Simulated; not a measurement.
## AlRu: 5 runs along one coordinate

System: AlRu (Pmm2, 4 atoms in the cell).
Method: DFT PBEsol, scalar-relativistic, plane waves, PAW, PAW set soft_1, no spin polarisation.

The 5 runs differ only in the geometry, by a shift of atoms along one path in a fixed cell. The shift s is measured from run 3: Ru3 moves along the Cartesian direction (1.00, 0.00, 0.00), and Al1, Al2 and Ru4 with it in fixed proportion. The structure derives from an entry of the Crystallography Open Database.

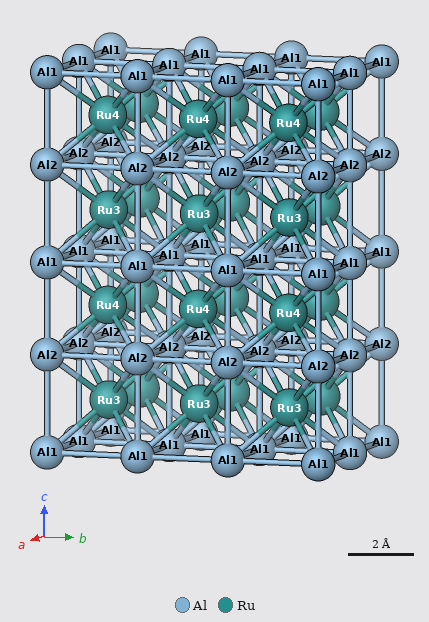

Figure 1. The structure of run 3 (ball-and-stick view of the cell of the calculation, repeated 2 × 3 × 2, seen slightly off an axis; atoms are numbered from 1 in the order of the input). An atom can appear more than once, as a periodic image.

**Input of run 3**
```yaml
crystal:
  lattice:
    - [2.9763250904, 0.0, 0.0]
    - [0.0, 2.9763250904, 0.0]
    - [0.0, 0.0, 5.9526501809]
  atoms:
    - { symbol: Al, position: [0.0, 0.0, -0.0073580672] }
    - { symbol: Al, position: [0.0, 0.0, 0.5073580672] }
    - { symbol: Ru, position: [0.4844775021, 0.5, 0.25] }
    - { symbol: Ru, position: [0.5155224979, 0.5, 0.75] }
basis:
  ecutwfc: 420
kpoints:
  mp_grid: { grid: [16, 16, 8] }
hamiltonian:
  xc: pbesol
  pseudopotentials: { kind: paw, paw: { folder: soft_1 } }
scf:
  occupations: { method: gaussian, width: 0.15 }
output:
  forces: true
  stress: true
  eigenvalues: true
```

Command:
```bash
dft run input.yaml --threads 2 --pin off --max-ram 4096MiB --backend cpu --events-out ev --progress --plain --runs-dir out
```

Lattice vectors (Å) and fractional positions of run 3:
```
   2.976325    0.000000    0.000000
   0.000000    2.976325    0.000000
   0.000000    0.000000    5.952650
Al  0.000000  0.000000 -0.007358
Al  0.000000  0.000000  0.507358
Ru  0.484478  0.500000  0.250000
Ru  0.515522  0.500000  0.750000
```

Run 2 differs from it as follows:
```diff
-    - { symbol: Al, position: [0.0, 0.0, -0.0073580672] }
-    - { symbol: Al, position: [0.0, 0.0, 0.5073580672] }
-    - { symbol: Ru, position: [0.4844775021, 0.5, 0.25] }
-    - { symbol: Ru, position: [0.5155224979, 0.5, 0.75] }
+    - { symbol: Al, position: [0.0, 0.0, -0.0049053781] }
+    - { symbol: Al, position: [0.0, 0.0, 0.5049053781] }
+    - { symbol: Ru, position: [0.4793033361, 0.5, 0.25] }
+    - { symbol: Ru, position: [0.5206966639, 0.5, 0.75] }
```

**Results, with one run withheld**

```tsv
run	shift s of Ru3 (Å)	free energy per atom, from the lowest run given (meV)	pressure (GPa)	force along the path (eV/Å)
1	−0.0308	4.55	0.55	1.200
2	−0.0154	?	?	?
3	0.0000	0.00	0.39	−0.023
4	0.0154	1.29	0.44	−0.650
5	0.0308	5.02	0.57	−1.289
```

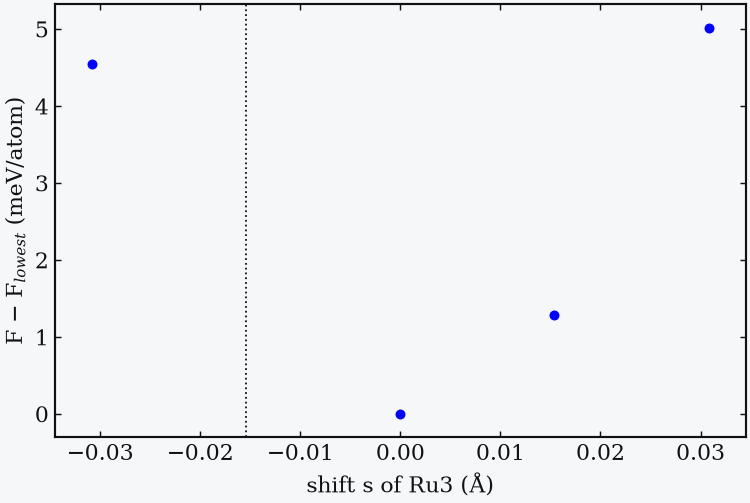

Figure 2. Free energy per atom of the runs given; the dotted line marks run 2.

Fit the runs given and predict run 2.

A quadratic polynomial in the coordinate, fitted to the 4 runs given, misses them by at most 0.01 meV per atom. With x = s − 0.0039, it reads F = 0.095814 + 46.932 x + 5053.2 x² (meV per atom). At run 2 it gives 1.07 meV per atom, and the run itself gives 1.10. The slope of the fit gives a force −dF/ds of 0.592 eV/Å along the path (summed over the atoms that move), and the printed forces give 0.593 eV/Å. The fit has its minimum at s = −0.0007 Å.

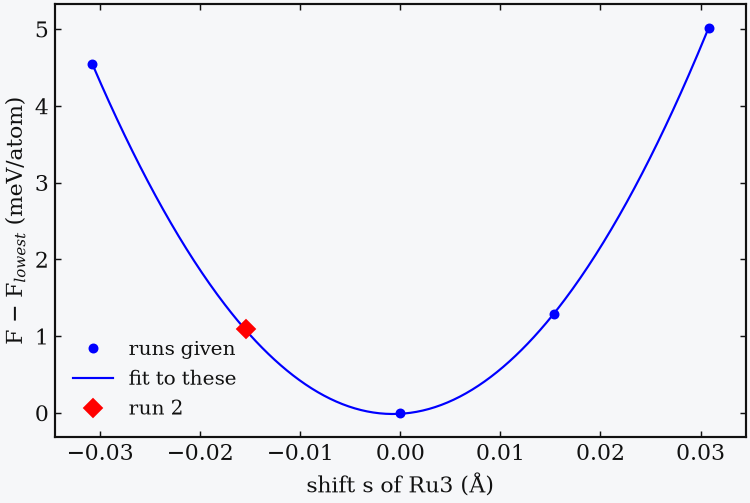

Figure 3. The fit and the withheld run.

**Output, shortened to warnings, some set-up lines, iterations and results (run 2)**
```
Warning: [file] the record states the generating functional pbe (its physics header spells it `PBE`), which answers neither for hamiltonian.xc's functional nor for the pbesol family's — results may be inconsistent (PPs are generated against a specific XC)
Warning: [file] the record states the generating functional pbe (its physics header spells it `PBE`), which answers neither for hamiltonian.xc's functional nor for the pbesol family's — results may be inconsistent (PPs are generated against a specific XC)
Basis set: ecut = 420 eV, 983 PW (Γ), exchange–correlation on 40×40×80 points (8 copies of the dense FFT grid, shifted against one another)
Symmetry: 4 space group operations
k-points: 405 of 2048 (time reversal used)
Initial density: superposition of atomic densities (chi_scale 0.1, normalization cell, long waves kept (reshape's long-wave potential 0.00 eV rms))
[...]
SCF iter   1: F=—  HF=-12686.737814 eV  |F-HF|=—  |Δ(HF+E_count)|=         —  Δρ=1.17e-1  dr2=8.67e0  ethr=3.10e-3  ⟨swp⟩=5.4  Hψ=39065  notcnv=0
SCF iter   2: F=—  HF=-12684.974431 eV  |F-HF|=—  |Δ(HF+E_count)|=    1.76e0  Δρ=4.73e-2  dr2=1.31e0  ethr=3.10e-3  ⟨swp⟩=2.2  Hψ=19724  notcnv=0  defer=46
SCF iter   3: F=—  HF=-12684.677125 eV  |F-HF|=—  |Δ(HF+E_count)|=   2.97e-1  Δρ=9.81e-3  dr2=3.38e-2  ethr=3.10e-3  ⟨swp⟩=2.0  Hψ=14492  notcnv=0  defer=46
SCF iter   4: F=—  HF=-12684.670804 eV  |F-HF|=—  |Δ(HF+E_count)|=   6.32e-3  Δρ=1.98e-3  dr2=2.55e-3  ethr=8.90e-5  ⟨swp⟩=2.4  Hψ=16349  notcnv=0  defer=46
SCF iter   5: F=—  HF=-12684.669914 eV  |F-HF|=—  |Δ(HF+E_count)|=   8.90e-4  Δρ=6.13e-4  dr2=2.63e-4  ethr=6.71e-6  ⟨swp⟩=2.3  Hψ=14778  notcnv=0  defer=46
SCF iter   6: F=—  HF=-12684.669851 eV  |F-HF|=—  |Δ(HF+E_count)|=   6.37e-5  Δρ=9.71e-5  dr2=7.42e-6  ethr=6.92e-7  ⟨swp⟩=2.1  Hψ=13066  notcnv=0  defer=46
SCF iter   7: F=—  HF=-12684.669870 eV  |F-HF|=—  |Δ(HF+E_count)|=   1.95e-5  Δρ=1.25e-5  dr2=8.90e-8  ethr=2.63e-10  ⟨swp⟩=4.1  Hψ=43605  notcnv=0
SCF iter   8: F=-12684.669870 eV  HF=-12684.669870 eV  |F-HF|=5.52e-9  |Δ(HF+E_count)|=   2.33e-8  Δρ=3.06e-6  dr2=7.12e-9  ethr=2.34e-10  ⟨swp⟩=2.0  Hψ=31830  notcnv=0
SCF 1 converged in 8 iterations: F = -12684.669870 eV  dr2 = 7.12e-9
SCF converged after 8 iterations
Free energy (F): -12684.669870 eV
Harris-Foulkes:  -12684.669870 eV  (|F-HF|=5.52e-9)
Internal energy: -12684.632413 eV  (E = F + TS)
E sigma→0 (E₀):  -12684.651142 eV
Entropy (-TS):   -0.037457 eV (-9.364 meV/atom)
Fermi energy:    16.192513 eV
--- Per-component energies (eV) ---
  E_band       = -237.478205
  E_kinetic    = 977.609546
  E_local      = -3596.165965  (includes V_loc(G=0)·N_el)
  E_nonlocal   = 855.163858
  E_hartree    = 1302.464384
  E_xc         = -417.018152
  E_vxc        = -492.934462  (∫ρ·V_xc dr)
  E_paw        = -7797.332055  (= ΣΔE_a)
  E_vpaw       = -586.076132  (= ΣTr[D̂ρ^β])
  E_aug_tail   = 0.001279  (compensation charges beyond the density's cutoff)
  E_ewald      = -4009.900180
  E_core_change = 0.544872  (= ΣΔE_core)
  E_smearing   = -0.037457  (= −TS)
  E_closure    = -0.000000  (closes the sum)
  Σ components = -12684.669870   (vs F -12684.669870, Δ=0.00e0)
--- Forces (eV/Å), atoms counted from 1 ---
  atom   1  Al     0.04440747     0.00000000     0.33169628
  atom   2  Al     0.04440747     0.00000000    -0.33169628
  atom   3  Ru     0.56631058     0.00000000     0.00000000
  atom   4  Ru    -0.65512603     0.00000000     0.00000000
  max |Σ_I F_I| component: 5.01e-7 eV/Å
--- Stress (GPa, compression-positive) ---
        0.293035       0.000000       0.000000
        0.000000       0.466762       0.000000
        0.000000       0.000000       0.524449
  P = ⅓ Tr σ = 0.4281 GPa (4.281 kbar)
```

Warnings of the run: the PAW datasets were made with another functional.

Timing: 5 timed runs behind this (PBEsol single point; inputs of 4 atoms) took 44 to 55 s of wall time each (median 44 s), on 2 threads of Arm Neoverse N1. The hosts were shared, and the program was a development build.
